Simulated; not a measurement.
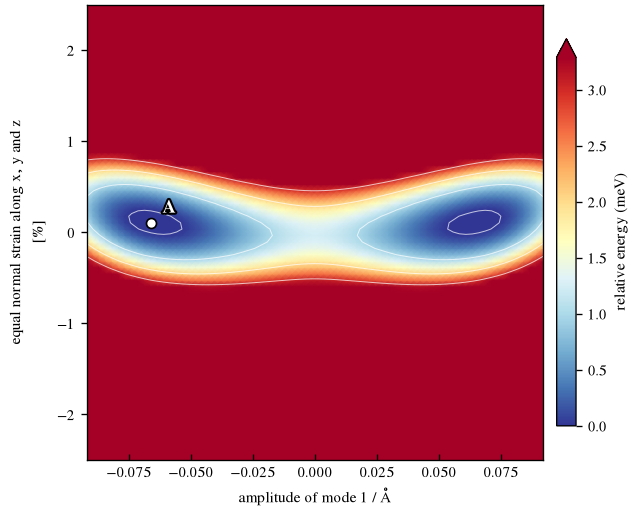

SnTe (Fm-3m, No. 225; 2 atoms in the cell). The energy is mapped over a normal mode and a strain (zone-centre modes of the 2-atom cell of this scan) (x, y and z along the cube axes). First axis: amplitude of mode 1 (48i cm⁻¹), largest displacement in the unstrained cell. Second axis: equal normal strain along x, y and z. Nothing is relaxed (the pattern is fixed in fractional coordinates). Grid: 11 × 7 points; 42 points were computed and 35 follow by symmetry. Points are written as (first, second). Energies are in meV per cell, from the lowest grid point. Computed with DFT PBE, scalar-relativistic, plane waves, PAW. Settings: cutoff 420 eV, k-mesh 10×10×10, gaussian smearing 0.03 eV, no spin polarisation.

The picture shows a smooth colour map with a few white contour lines, one colour for all values above the top of the scale, the point A. Between grid points the surface is interpolated.

Q: What is the easiest way out of the well at A, and how high is the barrier?

A: The easiest path leads from the well at about (−0.07 Å, 0.11 %) to a well of about the same depth at about (0.07 Å, 0.11 %). Its highest point lies about 1.4 meV above the bottom of the first well on the interpolated surface, at (0.000 Å, 0.00 %). This is the barrier on the constrained surface; relaxing the other coordinates would change it.

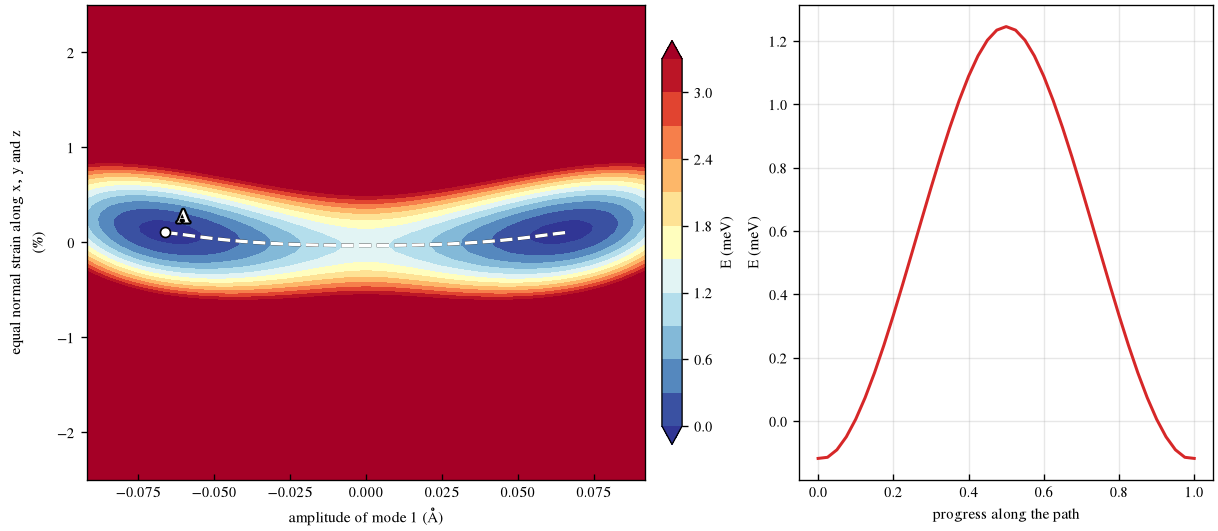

The picture shows filled contours, a line along the lowest path, one colour for all values above the top of the scale, the energy along the path at the right. Between grid points the surface is interpolated.

Cost: the run behind this (2 atoms in its input) took 9 min on one thread of Arm Neoverse V1. The command was `dft run input.yaml --threads 1 --pin off --max-ram 2048MiB --backend cpu --events-out ev --progress --plain --runs-dir out`. The host was shared, so the time is rough. The program was a development build.
